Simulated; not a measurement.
VO2: single-point calculation (part 1 of 2)

System: VO2 (C2/m, 12 atoms in the cell).
Method: DFT PBE, scalar-relativistic, plane waves, PAW, spin-polarised.

The structure derives from an entry of the Crystallography Open Database. Figures and captions count atoms from 1; the log counts them from 0 in places.

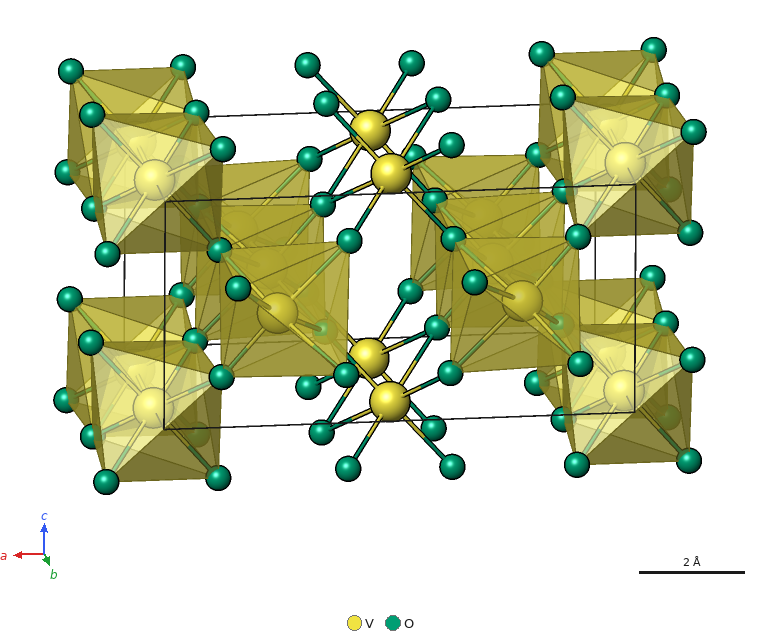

**Figure 1.** The structure as given in the input (polyhedral view of the cell 2 times as large as that of the calculation, set on its symmetry axes, seen at an oblique angle; polyhedra are completed across the faces of the cell). An atom can appear more than once, as a periodic image.

Summary

| quantity | value |
| --- | --- |
| outcome | converged |
| space group (tolerance 0.01 Å) | C2/m (12) |
| electrons treated | 100 |
| free energy | −16196.2943 eV |
| Fermi energy | 11.158 eV |
| gap on the k-point mesh | none (metallic) |
| net moment of the cell | 3.98 μB |
| integrated absolute moment | 4.66 μB |
| pressure | 6.99 GPa |
| largest force (length of the vector) | 4.702 eV/Å |
| hardware | 4 threads of Arm Neoverse N1, 60 GiB of memory available, shared host |
| wall time | 2.7 min (CPU time 10 min) |
| peak memory | 1.6 GiB |

The input
```yaml
crystal:
  lattice:
    - [4.5415, -2.8815, 0.0]
    - [4.5415, 2.8815, 0.0]
    - [-0.02373, 0.0, 4.53194]
  atoms:
    - { symbol: V, position: [0.735, 0.265, 0.0], spin: 1.0 }
    - { symbol: V, position: [0.265, 0.735, 0.0], spin: 1.0 }
    - { symbol: V, position: [0.24, 0.24, 0.507], spin: 0.62 }
    - { symbol: V, position: [0.76, 0.76, 0.493], spin: 0.62 }
    - { symbol: O, position: [0.122, 0.122, 0.779] }
    - { symbol: O, position: [0.878, 0.878, 0.221] }
    - { symbol: O, position: [0.901, 0.371, 0.307] }
    - { symbol: O, position: [0.629, 0.099, 0.693] }
    - { symbol: O, position: [0.099, 0.629, 0.693] }
    - { symbol: O, position: [0.371, 0.901, 0.307] }
    - { symbol: O, position: [0.608, 0.608, 0.798] }
    - { symbol: O, position: [0.392, 0.392, 0.202] }
basis:
  ecutwfc: 420
kpoints:
  mp_grid: { grid: [8, 8, 8] }
hamiltonian:
  xc: pbe
scf:
  occupations: { method: gaussian, width: 0.1 }
output:
  forces: true
  stress: true
  eigenvalues: true
  populations: true
  write_density: true
  write_potential: true
  elf: true
  volumetric_format: npy
magnetization:
  spin_polarized: true
```

Run as:
```bash
dft run input.yaml --threads 4 --pin off --max-ram 9216MiB --backend cpu --events-out ev --progress --plain --runs-dir out
```

Output
```
Engine: dft, aarch64-unknown-linux-gnu
Pseudopotentials: kind: paw
Pseudopotential: V, paw, valence charge 13, recommended cutoff 420 eV (normal), V.paw
Pseudopotential: O, paw, valence charge 6, recommended cutoff 420 eV (normal), O.paw
Functional definition: PBE
  parameter kappa = 0.804
  parameter beta = 0.06672455060314922
  exchange = pbe_x(kappa = kappa, mu = beta*pi^2/3)
  correlation = pbe_c(beta = beta)
Crystal: 12 atoms, lattice volume = 118.613 Å³
Basis set: ecut = 420 eV, 2317 PW (Γ), exchange–correlation on 72×72×64 points (8 copies of the dense FFT grid, shifted against one another)
Bands: 64, of which v1, the nominal top of the filled ones, is band 50 counted from 1 (49 counted from 0)
Symmetry: 4 space group operations
Space group: C2/m (ITA 12), of the structure as read, at distance tolerance 4.9e-5 Å
Magnetic group: BNS 12.58 (UNI 65), of the structure as read, at distance tolerance 4.9e-5 Å
k-points: 150 of 512
Non-local potential: V, projectors of the file, l = 0: 3, l = 1: 2, l = 2: 3, l = 3: 1
Non-local potential: O, projectors of the file, l = 0: 2, l = 1: 2, l = 2: 1
PAW form: soft (Blöchl's): semilocal exchange-correlation on the pseudo side does not see the compensation charge
PAW one-centre angular grid: V, 590 points (default); XC on 64 Gauss nodes
PAW one-centre angular grid: O, 110 points (default); XC on 64 Gauss nodes
Initial density: superposition of atomic densities (chi_scale 0.1, normalization cell, long waves kept (reshape's long-wave potential 0.01 eV rms))
Starting moments: Σ|m| = 3.24 μB on 4 of 12 sites
Initial wavefunctions: pseudopotential atomic-orbital guess
Functional: x = pbe(κ = 0.804, μ = 0.2195149727645171), c = pbe(β = 0.06672455060314922)
SCF iter   1: F=—  HF=-16197.211104 eV  |F-HF|=—  |Δ(HF+E_count)|=         —  Δρ=3.40e-2 (↑3.40e-2 ↓3.26e-2)  dr2=4.08e0  dr2_m=1.47e-1  M=2.635 μB ∫|m|=3.006 μB  β_m=0.30  ethr=3.10e-3  ⟨swp⟩=5.0  Hψ=63597  notcnv=0
Mixer restart at iter 1: flushing history
preconditioner: auto → Kerker (q_TF=auto, 2.652 Å⁻¹)  [metal: Δε(μ)=0.002 eV  Ē_g=9.911 eV  σ=0.100 eV  W_gap=0.01  n_scr=34 (ndim 8)  ℏωp=28.1 eV  f_vac=0.000  D(μ)=8.88/eV (n_scr^D=102)]
spin=Collinear: Kerker preconditioning applied to the charge; magnetization (m = ρ↑ − ρ↓) channel mixes plain (no charge-response kernel on spin).
SCF iter   2: F=—  HF=-16195.739492 eV  |F-HF|=—  |Δ(HF+E_count)|=    1.47e0  Δρ=2.42e-2 (↑2.42e-2 ↓2.23e-2)  dr2=2.01e0  dr2_m=8.02e-2  M=2.853 μB ∫|m|=3.280 μB  β_m=0.51  ethr=3.10e-3  ⟨swp⟩=2.0  Hψ=24606  notcnv=0  defer=1416
SCF iter   3: F=—  HF=-16196.218484 eV  |F-HF|=—  |Δ(HF+E_count)|=   4.79e-1  Δρ=1.50e-2 (↑1.50e-2 ↓1.04e-2)  dr2=6.87e-1  dr2_m=5.98e-2  M=3.325 μB ∫|m|=3.833 μB  β_m=0.75  ethr=2.01e-3  ⟨swp⟩=2.0  Hψ=29680  notcnv=0  defer=1416
SCF iter   4: F=—  HF=-16196.270478 eV  |F-HF|=—  |Δ(HF+E_count)|=   5.20e-2  Δρ=6.83e-3 (↑6.83e-3 ↓6.55e-3)  dr2=1.01e-1  dr2_m=3.03e-2  M=3.860 μB ∫|m|=4.458 μB  β_m=0.88  ethr=6.87e-4  ⟨swp⟩=2.5  Hψ=35231  notcnv=0  defer=1482
SCF iter   5: F=—  HF=-16196.295481 eV  |F-HF|=—  |Δ(HF+E_count)|=   2.50e-2  Δρ=5.30e-3 (↑5.30e-3 ↓4.71e-3)  dr2=9.22e-2  dr2_m=1.48e-3  M=3.975 μB ∫|m|=4.635 μB  β_m=0.78  ethr=1.01e-4  ⟨swp⟩=2.0  Hψ=33033  notcnv=0  defer=1658
SCF iter   6: F=—  HF=-16196.291851 eV  |F-HF|=—  |Δ(HF+E_count)|=   3.63e-3  Δρ=1.48e-3 (↑1.48e-3 ↓1.31e-3)  dr2=7.90e-3  dr2_m=2.21e-4  M=3.981 μB ∫|m|=4.649 μB  β_m=0.83  ethr=9.22e-5  ⟨swp⟩=2.0  Hψ=30327  notcnv=0  defer=1668
SCF iter   7: F=—  HF=-16196.293818 eV  |F-HF|=—  |Δ(HF+E_count)|=   1.97e-3  Δρ=8.27e-4 (↑8.27e-4 ↓4.57e-4)  dr2=2.14e-3  dr2_m=1.11e-4  M=3.980 μB ∫|m|=4.656 μB  β_m=0.81  ethr=7.90e-6  ⟨swp⟩=2.1  Hψ=29539  notcnv=0  defer=1658
SCF iter   8: F=—  HF=-16196.294153 eV  |F-HF|=—  |Δ(HF+E_count)|=   3.35e-4  Δρ=5.07e-4 (↑5.07e-4 ↓2.28e-4)  dr2=4.19e-4  dr2_m=6.92e-5  M=3.981 μB ∫|m|=4.662 μB  β_m=0.79  ethr=2.14e-6  ⟨swp⟩=2.2  Hψ=28226  notcnv=0  defer=1657
SCF iter   9: F=—  HF=-16196.294322 eV  |F-HF|=—  |Δ(HF+E_count)|=   1.68e-4  Δρ=2.63e-4 (↑2.63e-4 ↓1.64e-4)  dr2=1.57e-4  dr2_m=2.19e-5  M=3.981 μB ∫|m|=4.662 μB  β_m=0.90  ethr=4.19e-7  ⟨swp⟩=2.3  Hψ=30057  notcnv=0  defer=1657
SCF iter  10: F=—  HF=-16196.294365 eV  |F-HF|=—  |Δ(HF+E_count)|=   4.36e-5  Δρ=5.61e-5 (↑5.61e-5 ↓4.37e-5)  dr2=1.55e-5  dr2_m=5.01e-7  M=3.981 μB ∫|m|=4.660 μB  β_m=0.95  ethr=1.57e-7  ⟨swp⟩=2.0  Hψ=26360  notcnv=0  defer=1658
SCF iter  11: F=—  HF=-16196.294343 eV  |F-HF|=—  |Δ(HF+E_count)|=   2.22e-5  Δρ=8.58e-5 (↑8.58e-5 ↓3.25e-5)  dr2=1.05e-5  dr2_m=2.47e-6  M=3.981 μB ∫|m|=4.659 μB  β_m=0.97  ethr=1.55e-8  ⟨swp⟩=2.0  Hψ=29284  notcnv=0  defer=1658
SCF iter  12: F=—  HF=-16196.294343 eV  |F-HF|=—  |Δ(HF+E_count)|=   3.91e-7  Δρ=3.82e-5 (↑3.82e-5 ↓1.80e-5)  dr2=3.42e-6  dr2_m=2.33e-7  M=3.981 μB ∫|m|=4.659 μB  β_m=0.87  ethr=1.05e-8  ⟨swp⟩=2.0  Hψ=26488  notcnv=0  defer=1658
SCF iter  13: F=—  HF=-16196.294343 eV  |F-HF|=—  |Δ(HF+E_count)|=   3.91e-7  Δρ=1.31e-5 (↑1.31e-5 ↓7.41e-6)  dr2=4.21e-7  dr2_m=2.38e-8  M=3.981 μB ∫|m|=4.659 μB  β_m=0.83  ethr=3.42e-9  ⟨swp⟩=2.0  Hψ=27752  notcnv=0  defer=1658
SCF iter  14: F=—  HF=-16196.294343 eV  |F-HF|=—  |Δ(HF+E_count)|=   7.85e-8  Δρ=8.95e-6 (↑8.95e-6 ↓2.74e-6)  dr2=1.77e-7  dr2_m=1.65e-8  M=3.981 μB ∫|m|=4.659 μB  β_m=0.92  ethr=4.21e-10  ⟨swp⟩=2.0  Hψ=25309  notcnv=0  defer=1658
SCF iter  15: F=—  HF=-16196.294343 eV  |F-HF|=—  |Δ(HF+E_count)|=   1.39e-8  Δρ=1.50e-6 (↑1.50e-6 ↓1.20e-6)  dr2=1.41e-8  dr2_m=1.27e-10  M=3.981 μB ∫|m|=4.659 μB  β_m=0.91  ethr=1.77e-10  ⟨swp⟩=2.0  Hψ=26583  notcnv=0  defer=1658
SCF iter  16: F=-16196.294343 eV  HF=-16196.294343 eV  |F-HF|=1.11e-8  |Δ(HF+E_count)|=  3.26e-10  Δρ=2.02e-6 (↑2.02e-6 ↓9.19e-7)  dr2=1.37e-8  dr2_m=5.80e-10  M=3.981 μB ∫|m|=4.659 μB  ethr=1.41e-11  ⟨swp⟩=10.7  Hψ=110474  notcnv=0
SCF 1 converged in 16 iterations: F = -16196.294343 eV  dr2 = 1.37e-8
  greatest PAW one-centre occupation: 1.000 electrons in one spin orbital (limit 2), on the V atom at site 3 (counted from 0), in its partial waves of l = 0
```

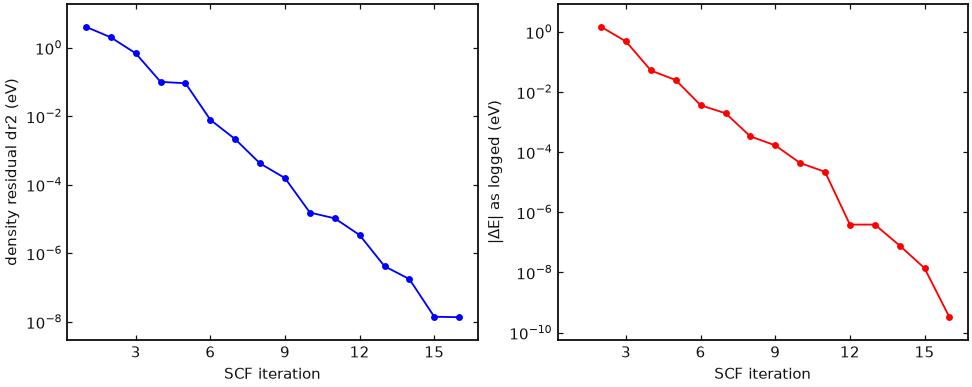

**Figure 2.** Convergence of the self-consistent field: density residual dr2 and size of the energy change against the SCF iteration. The residual falls at every step.

```
SCF converged after 16 iterations
Magnetization: 3.9807 μB (51.9904 up, 48.0096 down)
Absolute magnetization: 4.6606 μB (∫|ρ↑−ρ↓|, with the PAW one-centre terms)
Spin contamination: 0.0609 ħ² per cell (⟨S²⟩ above its minimum at these occupations)
Per-site moments (μB) at R_I (Å): [(0.9200815116124642, 0.7688023201342619), (0.9200815116124642, 0.7688023201342619), (0.5660356358222093, 0.6755610207118156), (0.5660356358222092, 0.6755610207118156), (-0.03133098589335319, 0.6755610207118156), (-0.03133098589335319, 0.6755610207118156), (-0.041699352582275306, 0.7688023201342619), (-0.041699352582275195, 0.7688023201342619), (-0.04169935258227536, 0.7688023201342619), (-0.041699352582275126, 0.7688023201342619), (-0.0261875616471693, 0.7874226262484834), (-0.02618756164716924, 0.7874226262484835)]
Free energy (F): -16196.294343 eV
Harris-Foulkes:  -16196.294343 eV  (|F-HF|=1.11e-8)
Internal energy: -16196.264537 eV  (E = F + TS)
E sigma→0 (E₀):  -16196.279440 eV
Entropy (-TS):   -0.029806 eV (-2.484 meV/atom)
Fermi energy:    11.157703 eV
--- Per-component energies (eV) ---
  E_band       = -890.569452
  E_kinetic    = 2745.083793
  E_local      = -7152.761505  (includes V_loc(G=0)·N_el)
  E_nonlocal   = 187.437660
  E_hartree    = 2901.444495
  E_xc         = -1110.988741
  E_vxc        = -1413.315029  (∫ρ·V_xc dr)
  E_paw        = -5706.070020  (= ΣΔE_a)
  E_vpaw       = -1059.923244  (= ΣTr[D̂ρ^β])
  E_aug_tail   = 0.020459  (compensation charges beyond the density's cutoff)
  E_ewald      = -8060.430680
  E_smearing   = -0.029806  (= −TS)
  E_closure    = 0.000000  (closes the sum)
  Σ components = -16196.294343   (vs F -16196.294343, Δ=0.00e0)
--- Forces (eV/Å), atoms counted from 1 ---
  atom   1  V      0.00000000     0.04504736     0.00000000
  atom   2  V      0.00000000    -0.04504736     0.00000000
  atom   3  V      1.31578780     0.00000000    -1.93910458
  atom   4  V     -1.31578780     0.00000000     1.93910458
  atom   5  O     -2.77062981     0.00000000     3.79905409
  atom   6  O      2.77062981     0.00000000    -3.79905409
  atom   7  O      0.58698895     0.34940961    -0.09723812
  atom   8  O     -0.58698895     0.34940961     0.09723812
  atom   9  O     -0.58698895    -0.34940961     0.09723812
  atom  10  O      0.58698895    -0.34940961    -0.09723812
  atom  11  O     -1.04747306     0.00000000     1.04999134
  atom  12  O      1.04747306     0.00000000    -1.04999134
  max |Σ_I F_I| component: 4.44e-16 eV/Å
--- Stress (GPa, compression-positive) ---
        6.088918       0.000000      -8.021351
        0.000000       0.827814       0.000000
       -8.021352       0.000000      14.055611
  P = ⅓ Tr σ = 6.9908 GPa (69.908 kbar)
--- Band table (eV; the first three rows and the last of 300) ---
```
